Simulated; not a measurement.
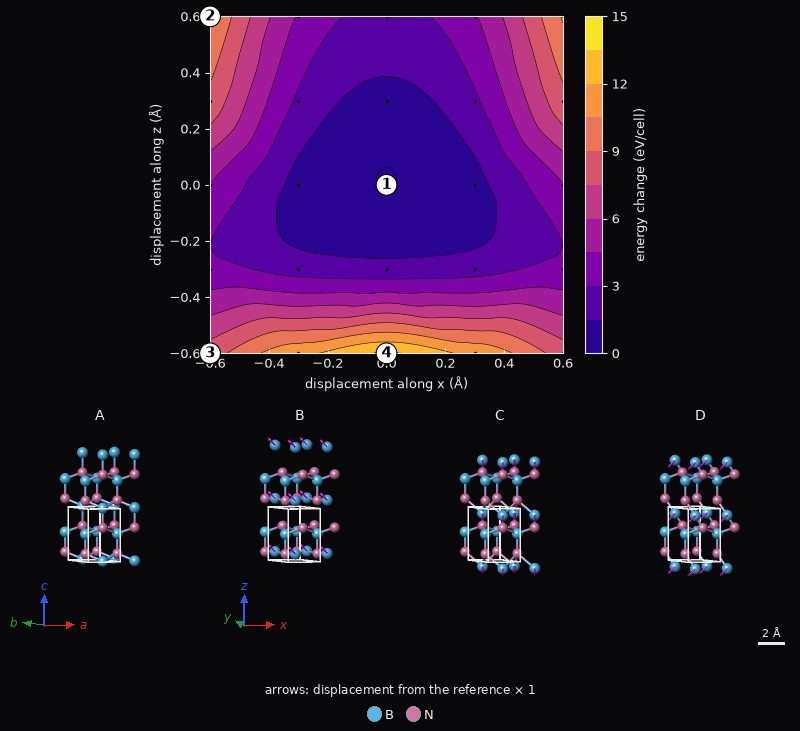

A crystal of BN (P6_3mc): a B atom (one in each cell of 4 atoms) is moved over the plane of the Cartesian directions x and z, all else fixed. The map is interpolated between the computed points (dots). The frames are shuffled; each belongs to one numbered point. A ball-and-stick model of the cell of the calculation, repeated 2 × 2 × 2 with one cell outlined, seen nearly along the normal of the scanned plane. Purple arrows: displacements from the reference.

These are results of DFT PBE, scalar-relativistic, plane waves, PAW, not measurements. Settings: plane-wave cutoff 420 eV; k-point mesh 12 × 12 × 6; occupations gaussian; smearing width 0.05 eV; no spin polarisation. Energies (free energies at the smearing named) are counted from the cell as listed in its source, which wasn't relaxed.

**Which frame belongs to which numbered point?**

Point 1 is frame A, at (0.00, 0.00) and 0.00 eV/cell; 2 is frame B, at (−0.60, 0.60) and 10.67 eV/cell; 3 is frame D, at (−0.60, −0.60) and 8.30 eV/cell; 4 is frame C, at (0.00, −0.60) and 13.65 eV/cell. In pairs of (displacement along x (Å); displacement along z (Å)): the lowest computed point lies at (0.00, 0.00) (0.00 eV/cell), the highest at (0.00, −0.60) (13.65 eV/cell). The band gap on the mesh, 5.21 eV in the reference, closes at 3 of the 15 computed points.

Time and hardware: 15 of the runs behind this (PBE single point; inputs of 4 atoms) needed 1.7 to 10 s of wall time each (median 7.1 s), on one thread of Intel Xeon Platinum 8259CL (Skylake/Cascade Lake) or Intel Xeon Platinum 8488C (Sapphire Rapids). Launch command: `dft run input.yaml --threads 1 --pin off --max-ram 2560MiB --backend cpu --events-out ev --progress --plain --runs-dir out`. The hosts were shared, and the program was a development build.
